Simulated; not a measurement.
**Run report: Zn14S15 (charge −2), geometry relaxation (part 3 of 3)**

Zn14S15 (defect cell, 29 atoms in the cell, total charge −2); DFT PBE, scalar-relativistic, plane waves, PAW, spin-polarised; cutoff 420 eV, 2×2×2 k-mesh, Gaussian smearing of 0.01 eV, collinear spins. The structure derives from a Materials Project entry. It belongs to a series of runs on one base structure; here: Zn vacancy (site a), charge -2, atoms relaxed at the host's cell, started again with a moment of 2 μB.

Output, continued:
```
--- Relaxed structure (2 steps of the walk, 2 accepted, 0 SCFs on fresh bases) ---
  F+E_penalty+E_count = -60007.55285120 eV   max|allowed force component| = 2.291e-2 eV/Å
  atoms:
    - { symbol: Zn, position: [0.8069328874000004, 0.9941804141000001, 0.404500052] }
    - { symbol: Zn, position: [0.18980965499999997, 0.9917184989000001, 0.6085472166] }
    - { symbol: Zn, position: [0.4110879406999999, 0.9944447640000003, 0.1951481697] }
    - { symbol: Zn, position: [-0.0022943621000000025, 0.9917940155, -0.0089612077] }
    - { symbol: Zn, position: [0.3670870044000001, 0.6781889053, 0.7997262047] }
    - { symbol: Zn, position: [0.5767116143, 0.6700473377, 0.4003513507] }
    - { symbol: Zn, position: [0.9728594857999998, 0.6781121096000001, 0.5999760447] }
    - { symbol: Zn, position: [0.17744161939999994, 0.6699564268000001, 0.1990244171] }
    - { symbol: Zn, position: [0.7730008138000001, 0.6781864643, -0.0004825865] }
    - { symbol: Zn, position: [0.16475114840000005, 0.3328403081, 0.7996319141] }
    - { symbol: Zn, position: [0.3536259626, 0.33136590740000005, 0.4008473447] }
    - { symbol: Zn, position: [0.7461997331, 0.3342432628, 0.6073345613] }
    - { symbol: Zn, position: [0.9548043276, 0.33135881100000003, 0.1984432358] }
    - { symbol: Zn, position: [0.5540419731, 0.3341822056, -0.0083934704] }
    - { symbol: S, position: [0.5160729712000001, 0.24759722690000002, 0.7995316522] }
    - { symbol: S, position: [0.7165257923, 0.24962168260000003, 0.4003247168] }
    - { symbol: S, position: [0.1139628974, 0.24946555880000001, 0.6003069639] }
    - { symbol: S, position: [0.3172041605, 0.2496659621, 0.1989286144] }
    - { symbol: S, position: [0.9147719841, 0.2494641196, -0.0010471157] }
    - { symbol: S, position: [0.06672393699999998, 0.5843506316, 0.7997450837999999] }
    - { symbol: S, position: [0.27230511939999996, 0.5826170546000001, 0.3996036551] }
    - { symbol: S, position: [0.6699944619000002, 0.5860174527, 0.6000038327] }
    - { symbol: S, position: [0.8722396851999997, 0.5826187597, 0.1997947323] }
    - { symbol: S, position: [0.47040437399999996, 0.5858625807, -0.0006519688] }
    - { symbol: S, position: [0.2990801352999999, 0.9200405844000001, 0.7998511617] }
    - { symbol: S, position: [0.49333156889999996, 0.9181156592000002, 0.4015842009] }
    - { symbol: S, position: [0.8864806601000002, 0.9193489165000001, 0.6030221844] }
    - { symbol: S, position: [0.09511808049999998, 0.9181061692, 0.1977637272] }
    - { symbol: S, position: [0.6891905674000001, 0.9194136935, -0.0035810017999999997] }
--- Löwdin populations: 29 sites ---
  site symbol       q [e]    m [muB]
     0     Zn     10.7443     0.0000
     1     Zn     10.7483     0.0000
     2     Zn     10.7441     0.0000
     3     Zn     10.7484     0.0000
     4     Zn     10.7478     0.0000
     5     Zn     10.7413    -0.0000
     6     Zn     10.7445     0.0000
     7     Zn     10.7413    -0.0000
     8     Zn     10.7446     0.0000
     9     Zn     10.7437     0.0000
    10     Zn     10.7398     0.0000
    11     Zn     10.7437     0.0000
    12     Zn     10.7398     0.0000
    13     Zn     10.7438     0.0000
    14      S      7.0821    -0.0000
    15      S      7.1212     0.0000
    16      S      7.1212     0.0000
    17      S      7.1212     0.0000
    18      S      7.1212     0.0000
    19      S      7.1162     0.0000
    20      S      7.1159     0.0000
    21      S      7.1184     0.0000
    22      S      7.1160     0.0000
    23      S      7.1184     0.0000
    24      S      7.0783    -0.0000
    25      S      7.1130     0.0000
    26      S      7.0805    -0.0000
    27      S      7.1131     0.0000
    28      S      7.0801    -0.0000
  spilling = 0.011414 (of n_electrons = 260.000000)
```

File populations.tsv:
```
# site	symbol	l	j	q_up	q_dn
# orbitals = lowdin
# n_electrons = 260.000000
# spilling = 0.011414
0	Zn	0_4S	-	0.383758	0.383757
0	Zn	2_3D	-	4.988414	4.988414
1	Zn	0_4S	-	0.385907	0.385906
1	Zn	2_3D	-	4.988249	4.988249
2	Zn	0_4S	-	0.383644	0.383644
2	Zn	2_3D	-	4.988417	4.988417
3	Zn	0_4S	-	0.385945	0.385945
3	Zn	2_3D	-	4.988254	4.988254
4	Zn	0_4S	-	0.385141	0.385141
4	Zn	2_3D	-	4.988759	4.988759
5	Zn	0_4S	-	0.381786	0.381786
5	Zn	2_3D	-	4.988859	4.988859
6	Zn	0_4S	-	0.383808	0.383808
6	Zn	2_3D	-	4.988435	4.988435
7	Zn	0_4S	-	0.381808	0.381808
7	Zn	2_3D	-	4.988866	4.988866
8	Zn	0_4S	-	0.383842	0.383842
8	Zn	2_3D	-	4.988437	4.988437
9	Zn	0_4S	-	0.383206	0.383206
9	Zn	2_3D	-	4.988659	4.988659
10	Zn	0_4S	-	0.380963	0.380963
10	Zn	2_3D	-	4.988950	4.988950
11	Zn	0_4S	-	0.383207	0.383206
11	Zn	2_3D	-	4.988658	4.988658
12	Zn	0_4S	-	0.380935	0.380935
12	Zn	2_3D	-	4.988944	4.988944
13	Zn	0_4S	-	0.383257	0.383256
13	Zn	2_3D	-	4.988656	4.988656
14	S	0_3S	-	0.938102	0.938102
14	S	1_3P	-	2.602947	2.602949
15	S	0_3S	-	0.934158	0.934158
15	S	1_3P	-	2.626437	2.626437
16	S	0_3S	-	0.934590	0.934590
16	S	1_3P	-	2.626011	2.626011
17	S	0_3S	-	0.934162	0.934162
17	S	1_3P	-	2.626439	2.626439
18	S	0_3S	-	0.934578	0.934578
18	S	1_3P	-	2.626010	2.626010
19	S	0_3S	-	0.933585	0.933585
19	S	1_3P	-	2.624533	2.624533
20	S	0_3S	-	0.933615	0.933615
20	S	1_3P	-	2.624353	2.624353
21	S	0_3S	-	0.933851	0.933851
21	S	1_3P	-	2.625350	2.625350
22	S	0_3S	-	0.933614	0.933614
22	S	1_3P	-	2.624365	2.624365
23	S	0_3S	-	0.933853	0.933853
23	S	1_3P	-	2.625366	2.625366
24	S	0_3S	-	0.939297	0.939297
24	S	1_3P	-	2.599876	2.599878
25	S	0_3S	-	0.933208	0.933208
25	S	1_3P	-	2.623312	2.623312
26	S	0_3S	-	0.937321	0.937322
26	S	1_3P	-	2.602911	2.602913
27	S	0_3S	-	0.933228	0.933227
27	S	1_3P	-	2.623316	2.623316
28	S	0_3S	-	0.937350	0.937350
28	S	1_3P	-	2.602684	2.602686
```

Trajectory as extended XYZ (Å, eV, eV/Å), 2 frames, from step=1 to step=2:
```
29
Lattice="0.0000 -6.6618 0.0000 0.0000 -2.2206 9.4493 -9.6155 -3.3309 0.0000" Properties=species:S:1:pos:R:3:forces:R:3 step=1 energy=-60007.55285
Zn   -3.8895   -8.9307    9.3943    0.0220   0.0106   0.0184
Zn   -5.8515   -5.4937    9.3710    0.0050   0.0229  -0.0004
Zn   -1.8764   -5.5969    9.3968   -0.0107   0.0023   0.0110
Zn    0.0862   -2.1573    9.3717    0.0045   0.0069  -0.0029
Zn   -7.6898   -6.6153    6.4084    0.0002   0.0110   0.0049
Zn   -3.8496   -6.6634    6.3315    0.0050  -0.0011  -0.0135
Zn   -5.7691   -9.9853    6.4077    0.0019   0.0082  -0.0175
Zn   -1.9137   -3.3327    6.3306   -0.0033  -0.0018  -0.0102
Zn    0.0046   -6.6540    6.4084   -0.0004   0.0083  -0.0196
Zn   -7.6889   -4.5002    3.1451    0.0011   0.0044   0.0006
Zn   -3.8544   -4.4268    3.1312   -0.0013   0.0027  -0.0065
Zn   -5.8398   -7.7363    3.1584   -0.0064  -0.0039   0.0048
Zn   -1.9081   -7.7576    3.1311    0.0008   0.0019  -0.0056
Zn    0.0807   -4.4051    3.1578   -0.0048  -0.0084   0.0023
S    -7.6879   -6.6510    2.3396    0.0031   0.0004  -0.0106
S    -3.8493   -6.6611    2.3587    0.0001  -0.0001  -0.0192
S    -5.7723   -3.3127    2.3573   -0.0002  -0.0052  -0.0040
S    -1.9128   -3.3302    2.3592    0.0020  -0.0021  -0.0137
S     0.0101   -6.6445    2.3573   -0.0005   0.0050  -0.0035
S    -7.6900   -4.4060    5.5217    0.0001  -0.0060   0.0008
S    -3.8424   -4.4389    5.5053    0.0017   0.0002   0.0062
S    -5.7693   -7.7633    5.5374   -0.0003  -0.0099  -0.0019
S    -1.9211   -7.7700    5.5053   -0.0016   0.0030   0.0068
S     0.0063   -4.4325    5.5360   -0.0015  -0.0087   0.0043
S    -7.6910   -6.6997    8.6937   -0.0056  -0.0151   0.0104
S    -3.8614   -6.6629    8.6755   -0.0003  -0.0099   0.0153
S    -5.7984   -9.9557    8.6872   -0.0089  -0.0063   0.0162
S    -1.9016   -3.3311    8.6754   -0.0041  -0.0053   0.0107
S     0.0344   -6.6210    8.6878    0.0023  -0.0039   0.0164
29
Lattice="0.0000 -6.6618 0.0000 0.0000 -2.2206 9.4493 -9.6155 -3.3309 0.0000" Properties=species:S:1:pos:R:3:forces:R:3 step=2 energy=-60007.55285
Zn   -3.8895   -8.9307    9.3943    0.0220   0.0106   0.0184
Zn   -5.8515   -5.4937    9.3710    0.0050   0.0229  -0.0004
Zn   -1.8764   -5.5969    9.3968   -0.0107   0.0023   0.0110
Zn    0.0862   -2.1573    9.3717    0.0045   0.0069  -0.0029
Zn   -7.6898   -6.6153    6.4084    0.0002   0.0110   0.0049
Zn   -3.8496   -6.6634    6.3315    0.0050  -0.0011  -0.0135
Zn   -5.7691   -9.9853    6.4077    0.0019   0.0082  -0.0175
Zn   -1.9137   -3.3327    6.3306   -0.0033  -0.0018  -0.0102
Zn    0.0046   -6.6540    6.4084   -0.0004   0.0083  -0.0196
Zn   -7.6889   -4.5002    3.1451    0.0011   0.0044   0.0006
Zn   -3.8544   -4.4268    3.1312   -0.0013   0.0027  -0.0065
Zn   -5.8398   -7.7363    3.1584   -0.0064  -0.0039   0.0048
Zn   -1.9081   -7.7576    3.1311    0.0008   0.0019  -0.0056
Zn    0.0807   -4.4051    3.1578   -0.0048  -0.0084   0.0024
S    -7.6879   -6.6510    2.3396    0.0031   0.0004  -0.0106
S    -3.8493   -6.6611    2.3587    0.0001  -0.0001  -0.0192
S    -5.7723   -3.3127    2.3573   -0.0003  -0.0052  -0.0040
S    -1.9128   -3.3302    2.3592    0.0020  -0.0021  -0.0137
S     0.0101   -6.6445    2.3573   -0.0005   0.0050  -0.0035
S    -7.6900   -4.4060    5.5217    0.0001  -0.0059   0.0007
S    -3.8424   -4.4389    5.5053    0.0017   0.0002   0.0062
S    -5.7693   -7.7633    5.5374   -0.0003  -0.0099  -0.0019
S    -1.9211   -7.7700    5.5053   -0.0016   0.0030   0.0068
S     0.0063   -4.4325    5.5360   -0.0015  -0.0087   0.0043
S    -7.6910   -6.6997    8.6937   -0.0056  -0.0151   0.0104
S    -3.8614   -6.6629    8.6755   -0.0003  -0.0099   0.0153
S    -5.7984   -9.9557    8.6872   -0.0089  -0.0063   0.0162
S    -1.9016   -3.3311    8.6754   -0.0041  -0.0053   0.0107
S     0.0344   -6.6210    8.6878    0.0023  -0.0039   0.0164
```

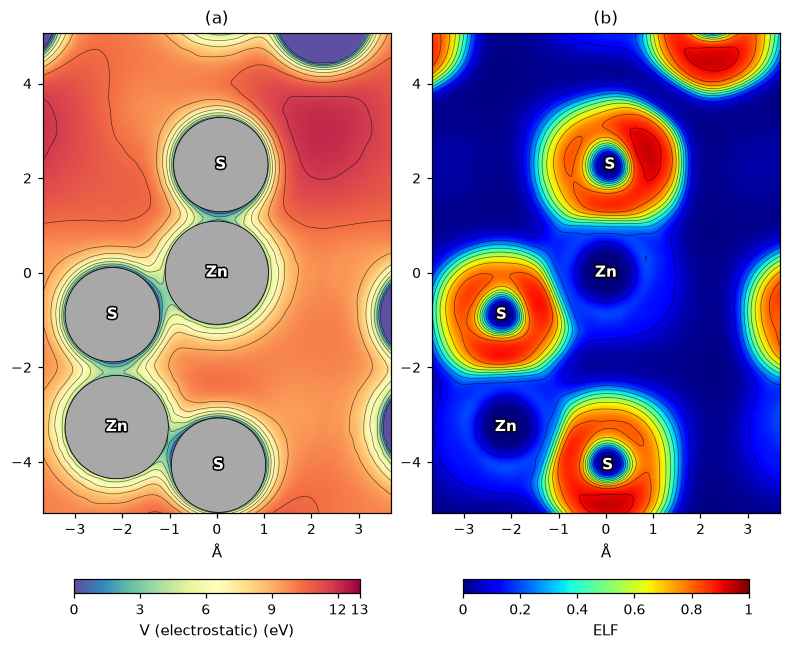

*(a) electrostatic potential energy of an electron; (b) electron localisation function on the (001) plane of the calculation cell. Grey discs, where drawn, cover atomic cores.*

Zn–S (2.29 Å): the ELF is about 0.60 at the midpoint. Zn–S (2.38 Å): the ELF is about 0.55 at the midpoint. Outside the cores the potential energy rises away from the atoms and is highest about 2.2 Å from the nearest atoms; outside the discs it spans about 12 eV, and its zero is arbitrary. The fields are those of the smooth PAW valence density.

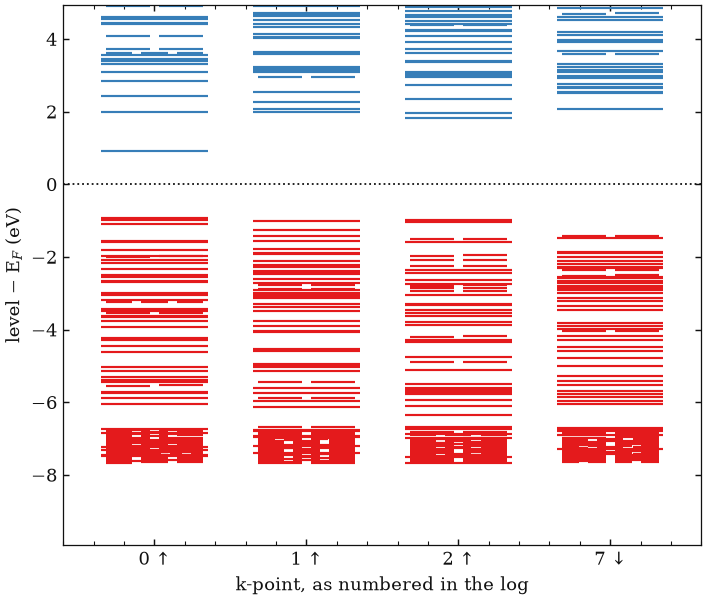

*Kohn–Sham levels near the Fermi level (dotted) at the few k-points that the log prints; levels within 0.02 eV of each other stand side by side.*

Among these points the highest filled and lowest empty levels are 1.85 eV apart, which is the gap on the mesh.

Key numbers:

- outcome: converged
- electrons treated: 260
- free energy: −60007.5529 eV
- Fermi energy: 6.334 eV
- gap on the k-point mesh: 1.85 eV
- net moment of the cell: 0.00 μB
- integrated absolute moment: 0.00 μB
- final volume: 605.29 Å³
- largest force (length of the vector) at the end: 0.031 eV/Å
- wall time: 77 s (CPU time 5.1 min)
- peak memory: 2.8 GiB

The program warns: starting moments were lost or changed. The cell is charged and computed with a neutralising background, so its energy and pressure depend on the cell and aren't those of a real crystal.

Hardware used: 4 threads of Arm Neoverse V2. The machine was shared with other jobs. The program was a development build.
